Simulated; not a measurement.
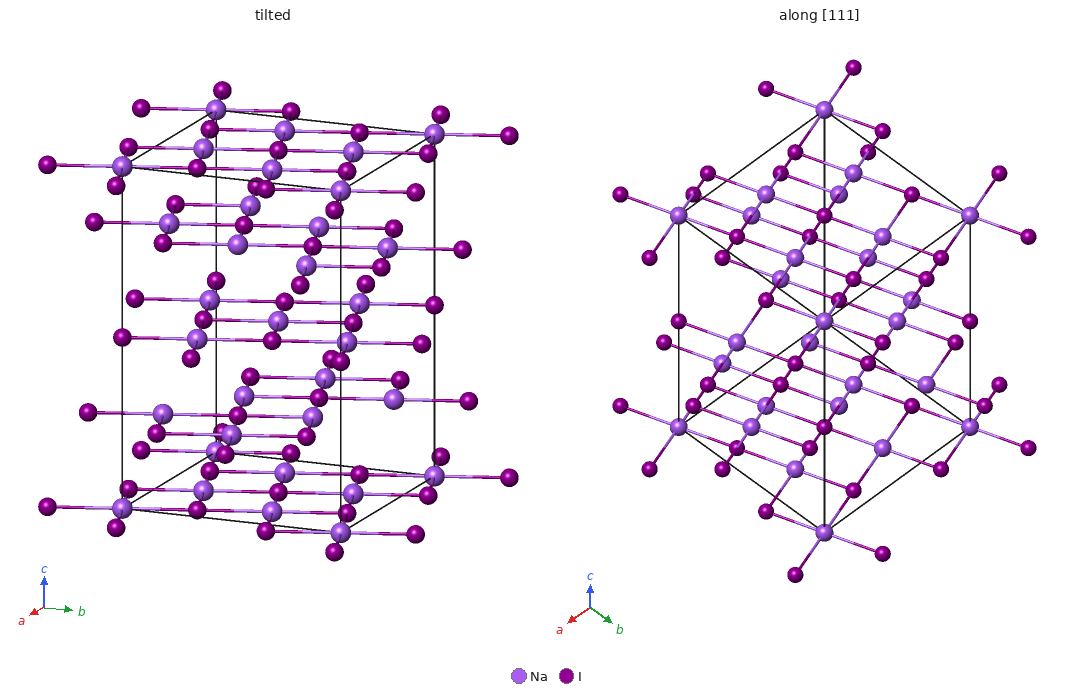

An orthographic ball-and-stick view of the structure, slightly off an axis and along [111]. The parallelepiped is the conventional unit cell. A few atoms beyond the faces are included. Cell: a = 9.783 Å, b = 9.783 Å, c = 14.575 Å, α = 90.00°, β = 90.00°, γ = 90.00°.

- It has the composition Na$_{10}$I$_{9}$.
- Space group I-4 (No. 82), lattice body-centred tetragonal.
- Cell content: 20 Na, 18 I, that is 2 formula units.
- Each I atom has four Na in a square planar arrangement at about 3.1 Å around it.
- Neighbours within bonding distance: Na 3 to 4 (mean 3.6).
- The contacts within bonding distance build Na5I4 and NaI layers parallel to (001).

The model was built from a structure listed in the Materials Project. Earlier steps of the study may have refined or changed the cell and positions. It was set up as input for a calculation with the program.

Run time: the PBE+D3(BJ) relaxation behind this (19 atoms in its input) was stopped at its time limit after 7.3 min of wall time on 4 threads of Arm Neoverse V1, with a peak memory of 2.6 GiB. The host was shared, so the time is rough. The program was a development build.
